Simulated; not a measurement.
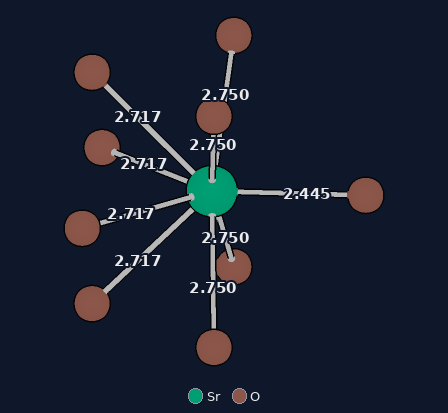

The surroundings of site Sr1 (at 0.000, 0.000, 0.352) in Sr₂RuO₄ (I4/mmm, No. 139), with bond lengths in Å.

Origin of the cell: the end point of a relaxation with DFT PBE, scalar-relativistic, plane waves, PAW.

```xyz
14
Lattice="3.8802 0.0000 0.0000 0.0000 3.8802 0.0000 0.0000 0.0000 12.8804" Properties=species:S:1:pos:R:3 pbc="T T T"
Sr    0.0000    0.0000    4.5386
Sr    1.9401    1.9401    1.9016
Ru    0.0000    0.0000    0.0000
O     0.0000    1.9401    0.0000
O     1.9401    0.0000    0.0000
O     0.0000    0.0000    2.0935
O     1.9401    1.9401    4.3467
Sr    1.9401    1.9401   10.9788
Sr    0.0000    0.0000    8.3418
Ru    1.9401    1.9401    6.4402
O     1.9401    0.0000    6.4402
O     0.0000    1.9401    6.4402
O     1.9401    1.9401    8.5337
O     0.0000    0.0000   10.7869
```

Bond valence s = exp((R0 − d)/b), R0 fitted to published crystal structures with b = 0.37 Å; R0 in Å: Sr2+–O 2.105.

Q: Calculate the bond-valence sum of Sr1 from the bonds drawn.

A: 1 × 0.399 + 4 × 0.191 + 4 × 0.175 = 1.86 v.u., against a formal valence of 2: underbonded (bonds long for this ion) by 0.14.

Further R0 (Å): Ru4+–O 1.838.

Q: And over the whole structure?

A:
| site | x, y, z | formal valence | bond-valence sum | difference |
| --- | --- | --- | --- | --- |
| Sr1 | 0.000, 0.000, 0.352 | +2 | 1.88 | -0.12 |
| Ru1 | 0.000, 0.000, 0.000 | +4 | 4.06 | 0.06 |
| O1 | 0.000, 0.500, 0.000 | −2 | 2.30 | 0.30 |
| O2 | 0.000, 0.000, 0.163 | −2 | 1.61 | -0.39 |

These sums include all anions within 5 Å. The global instability index (root mean square of the differences over all atoms) is 0.27 v.u.: above 0.2, which by the usual rule of thumb marks a strained structure, or a parameter that doesn't suit the bond. Cells relaxed with PBE tend to have slightly long bonds, which would lower such sums; a cell held at other lengths needn't follow.

Time and hardware: a run of the PBE cell relaxation behind this (7 atoms in its input) took 18 min (wall time) on 2 threads of Arm Neoverse V1, with a peak memory of 1.3 GiB. Launch command: `dft run input.yaml --threads 2 --pin off --max-ram 5120MiB --backend cpu --events-out ev --progress --plain --runs-dir out`. The host was shared with other jobs. The program was a development build.
